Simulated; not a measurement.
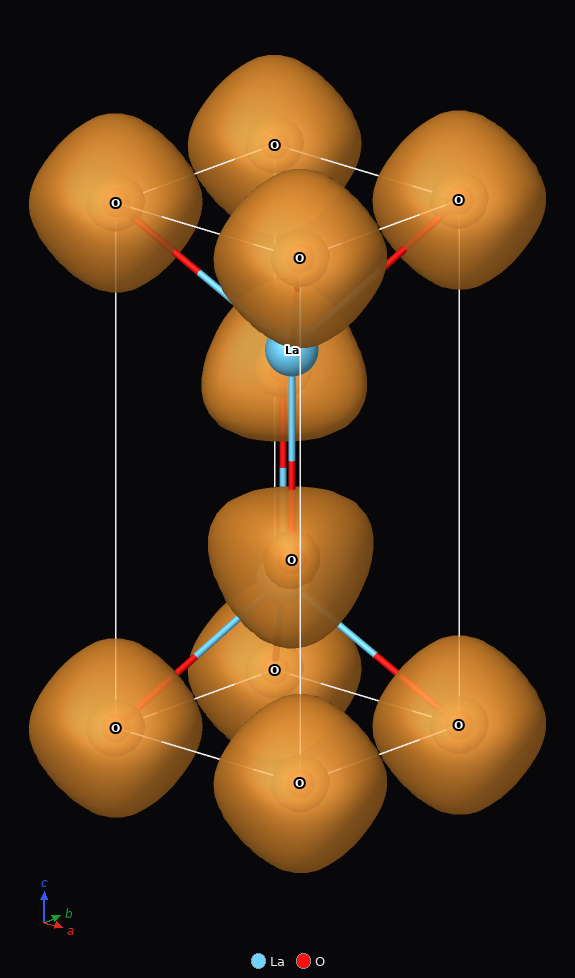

La$_{2}$O$_{3}$. Isosurface of the electron localisation function at 0.65 (orange), seen slightly off an axis. Only the valence region is drawn (cores and ρ < 0.01 e/Å³ removed). Sticks mark near contacts.

Space group P-3m1; a cell that goes back to a database of computed crystals (as listed there, or changed since), not necessarily the ambient phase.

Method: Kohn-Sham DFT of a periodic cell, PBE0, built-in PAW.

In a PAW calculation such maps are meaningful between the atoms, not at the nuclei.

### Where are the electrons localised?

At this value the surface marks out three regions wrapped around O (the valence shell of each), counted in one cell of 5 atoms. Regions shared between cells count once. Along the contacts the grid gives the following. La–O (2.36 Å): the ELF peaks at about 0.80 in the valence shell of O, 0.6 Å from its nucleus, and drops to about 0.20 between the two atoms (a largely ionic contact). La–O (2.44 Å): the ELF is about 0.25 at the midpoint: a largely ionic contact.

### Does the calculation make it a metal, or give it a gap?

It is gapped, with a Kohn–Sham gap of 6.0 eV on the k-point mesh (the band edges may lie off the mesh, which would make the gap smaller).

Run time: a run of the PBE0 band structure behind this (5 atoms in its input) took 1.9 min (wall time) on one NVIDIA H100 GPU, with 2 threads of AMD EPYC 7R13 (Zen 3). The host was shared, and the program was a development build.
